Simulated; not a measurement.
A periodic structure is given below.

```
W Se
1.0
     3.36444    0.00000    0.00000
    -1.68222    2.87063    0.00000
     0.00000    0.00000   24.08179
W Se
2 4
Direct
  0.66667 0.33333 0.64239
  0.33333 0.66667 0.35761
  0.33333 0.66667 0.71135
  0.66667 0.33333 0.42662
  0.33333 0.66667 0.57338
  0.66667 0.33333 0.28865
```

Summarise the structure in words.

Answer. The material is WSe2. Cell content: 2 W, 4 Se, that is 2 formula units. W is coordinated by six Se in a trigonal prismatic arrangement at 2.53 to 2.55 Å. Se is coordinated by three W in a trigonal pyramidal arrangement at 2.53 to 2.55 Å. Some metal-metal contacts may not be counted. The contacts within bonding distance build WSe2 layers parallel to (001).

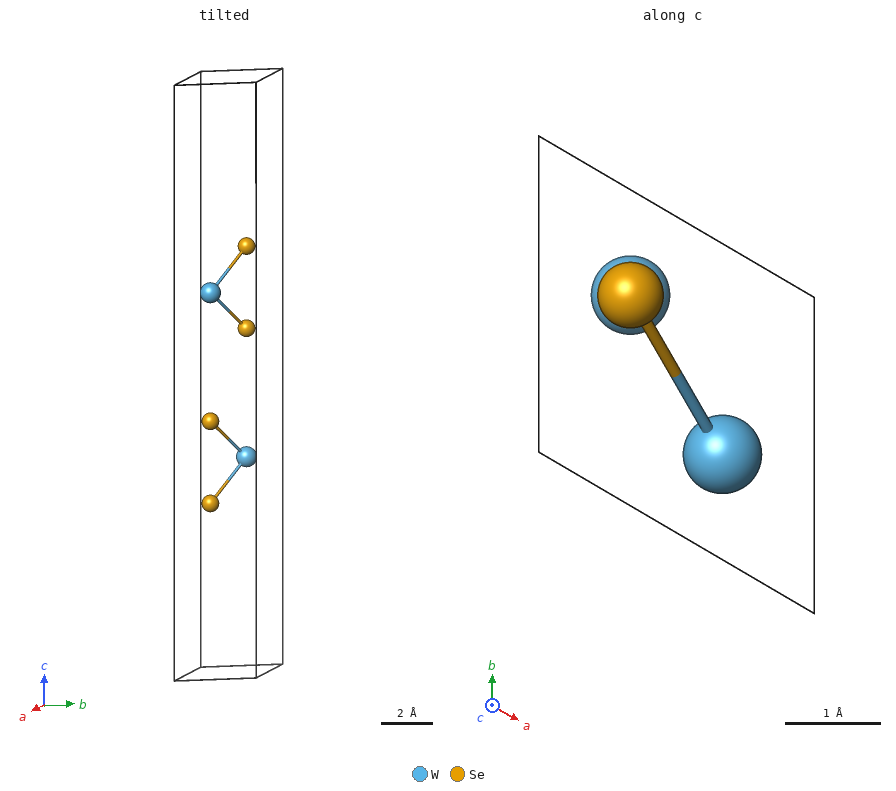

Ball-and-stick drawing of the structure, looking slightly off an axis and along the c axis. The simulation cell is drawn as a box. Colours: tungsten blue, selenium orange.

The model was built from a structure listed in the Materials Project. The cell was then strained or its atoms displaced on purpose. The program was used for an electronic-structure calculation on it.

The r2SCAN single point behind this (6 atoms in its input) took 76 s (wall time) on one thread of Intel Xeon 6975P-C (Granite Rapids), with a peak memory of 1.4 GiB. Command: `dft run input.yaml --threads 1 --pin off --max-ram 2560MiB --backend cpu --events-out ev --progress --plain --runs-dir out`. The host was shared, and the program was a development build.
